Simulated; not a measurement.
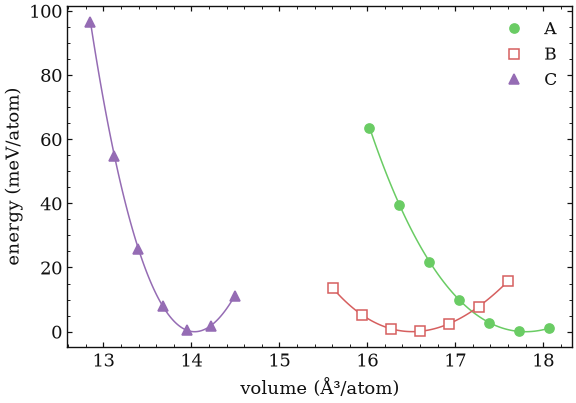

Plotted: energy against volume, with one curve for each element, for Ag, Al and Rh (all in space group Fm-3m (No. 225)). The labels are replaced by letters.

Computed with an electronic-structure code: plane-wave DFT, no spin polarisation; energies at scaled volumes of the given cell, shape and fractions fixed, counted from the fit's minimum, third-order Birch-Murnaghan fit. Level: PBE.

occupations Fermi–Dirac; smearing width 0.05 eV; potentials built-in PAW; wave cutoff 420 eV; density cutoff 1680 eV.

Q: Which letter stands for which compound?

A: A: Ag; B: Al; C: Rh.

Time and hardware: 3 timed runs behind this (PBE equation of state) took 3.6 to 4.7 s of wall time each, on 2 threads of various AMD EPYC, Arm Neoverse and Intel Xeon processors. Shared hosts; development build.
